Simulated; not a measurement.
Given this structure:

```
Fe Co
1.0
     4.02182    0.00000    0.00000
     0.00000    4.02182    0.00000
     0.00000    0.00000    2.83562
Fe Co
3 1
Direct
  0.50000 0.50000 0.00000
  0.50000 0.00000 0.50000
  0.00000 0.50000 0.50000
  0.00000 0.00000 0.00000
```

### Interpret the file: composition, symmetry and coordination.

Formula: Fe3Co. Space group P4/mmm (No. 123), lattice primitive tetragonal. With Z = 1, the cell contains 3 Fe, 1 Co. Around each Co lie eight Fe in a cubic arrangement at 2.46 Å. Fe takes two kinds of site: 1c with eight Fe in a cubic arrangement at 2.46 Å; 2e with four Fe and four Co in a cubic arrangement (2.46 Å to Fe, 2.46 Å to Co). Some metal-metal contacts may not be counted. The bonds build a three-dimensional framework.

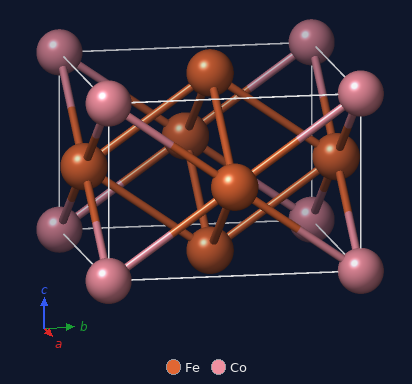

This ball-and-stick model is shown slightly off an axis. Thin lines show the conventional unit cell, with boundary atoms drawn in all their periodic places.

The structure was taken from a structure listed in the Materials Project. Earlier steps of the study may have refined or changed the cell and positions. It was run through an electronic-structure code as a DFT input.

Run time: a run of the calculation behind this (4 atoms in its input, 2 SCF iterations) took 3.2 min on one thread of Intel Xeon Platinum 8259CL (Skylake/Cascade Lake), with a peak memory of 1.2 GiB. The host was shared, and the program was a development build.
